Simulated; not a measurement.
This input was run:

```
crystal:
  lattice:
    - [3.4003508765, 0.0, 0.0]
    - [-1.7001754383, 2.9447902409, 0.0]
    - [0.0, 0.0, 24.0232183101]
  atoms:
    - { symbol: As, position: [0.0, 0.0, 0.3121979704] }
    - { symbol: B, position: [0.3333333333, 0.6666666667, 0.3410905904] }
    - { symbol: As, position: [0.3333333333, 0.6666666667, 0.4277684502] }
    - { symbol: B, position: [0.6666666667, 0.3333333333, 0.4566610701] }
    - { symbol: As, position: [0.6666666667, 0.3333333333, 0.5433389299] }
    - { symbol: B, position: [0.0, 0.0, 0.5722315498] }
    - { symbol: As, position: [0.0, 0.0, 0.6589094096] }
    - { symbol: B, position: [0.3333333333, 0.6666666667, 0.6878020296] }
basis:
  ecutwfc: 420
kpoints:
  mp_grid: { grid: [9, 9, 1] }
hamiltonian:
  xc: pbe
scf:
  occupations: { method: gaussian, width: 0.05 }
output:
  forces: true
  stress: true
  eigenvalues: true
  write_density: true
  write_potential: true
  elf: true
  volumetric_format: npy
efield:
  axis: 3
  dipole_correction: true
  ramp_width: 0.04
```

Launched with:
```bash
dft run input.yaml --threads 1 --pin off --max-ram 2560MiB --backend cpu --events-out ev --progress --plain --runs-dir out
```

What does the potential across the slab give for the work function?

The work function is 4.76 eV at the right face and 5.57 eV at the left. The vacuum level is 0.81 eV higher at the left than at the right, so the slab carries a dipole along its normal; the ramp in the vacuum, at or near the edge of the plot, is the dipole correction that keeps each side flat. The outermost atoms are 9.0 Å apart, which leaves 15.0 Å of vacuum in a cell 24.0 Å high.

The atoms aren't at rest in this cell (largest force 2.2 eV/Å), so the relaxed material can differ.

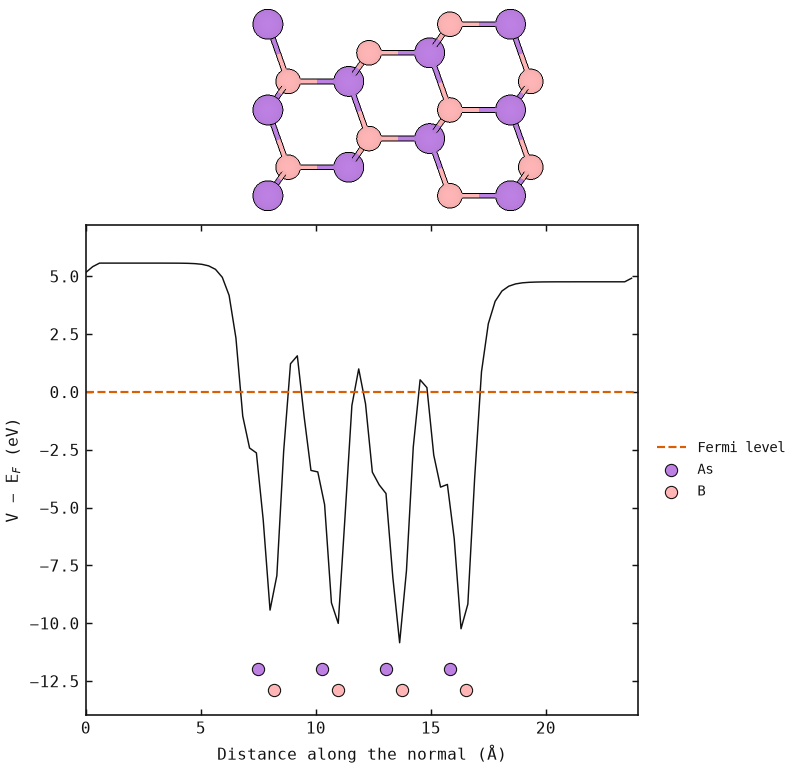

Plane-averaged electrostatic potential energy of an electron across the slab; circles at the bottom mark the heights of the atoms. The structure is drawn too.

The PBE single point behind this (8 atoms in its input) needed 21 s on one thread of Arm Neoverse V1, with a peak memory of 0.42 GiB. The host was shared, so the time is rough. The program was a development build.
